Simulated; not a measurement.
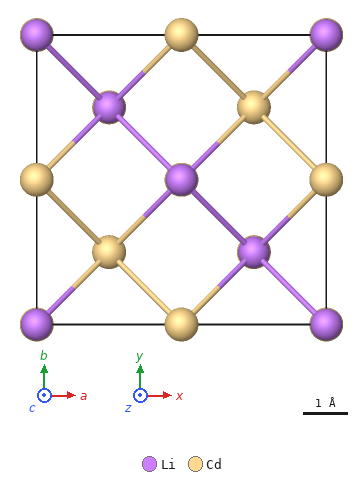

Crystalline LiCd (Fd-3m): the cell is strained along y alone, with the atoms kept at their fractional coordinates. x, y and z are the Cartesian axes of the input. The picture shows the reference cell. Style: ball-and-stick. Shown: the conventional cell (4 times the calculation's cell), along the c axis. Lengths and directions refer to the drawn axes.

Computed with DFT r2SCAN, scalar-relativistic, plane waves, PAW. (plane-wave cutoff 500 eV; k-point mesh 12 × 12 × 12; occupations gaussian; smearing width 0.15 eV; no spin polarisation). Energies (free energies at the smearing named) are counted from the relaxed crystal.

```
Li Cd
1.0
     0.00000    3.33575    3.33575
     3.33575    0.00000    3.33575
     3.33575    3.33575    0.00000
Li Cd
2 2
Direct
  0.25000 0.25000 0.25000
  0.00000 0.00000 0.00000
  0.75000 0.75000 0.75000
  0.50000 0.50000 0.50000
```

Predict the energy profile (the strain: −0.060, −0.045, −0.030, 0.000, 0.015, 0.045, 0.060).

```tsv
strain	energy change (meV/atom)
−0.060	11.5
−0.045	6.1
−0.030	2.6
0.000	0.0
0.015	0.6
0.045	4.9
0.060	8.4
```

The lowest computed point lies at the strain 0.00 (0.0 meV/atom). The distortion takes the space group from Fd-3m to I4_1/amd. At the strain −0.06 the cell of the drawing goes b 6.671 → 6.271 Å.

The computed profile:

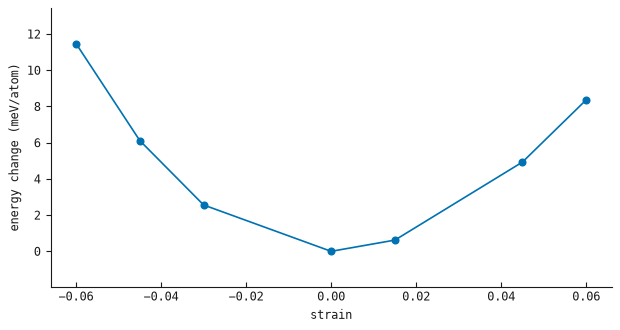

Time and hardware: 7 of the runs behind this (r2SCAN single point; inputs of 4 atoms) took 14 to 41 s of wall time each (median 33 s), on one thread of Arm Neoverse V2. Launch command: `dft run input.yaml --threads 1 --pin off --max-ram 2560MiB --backend cpu --events-out ev --progress --plain --runs-dir out`. The hosts were shared with other jobs. The program was a development build.
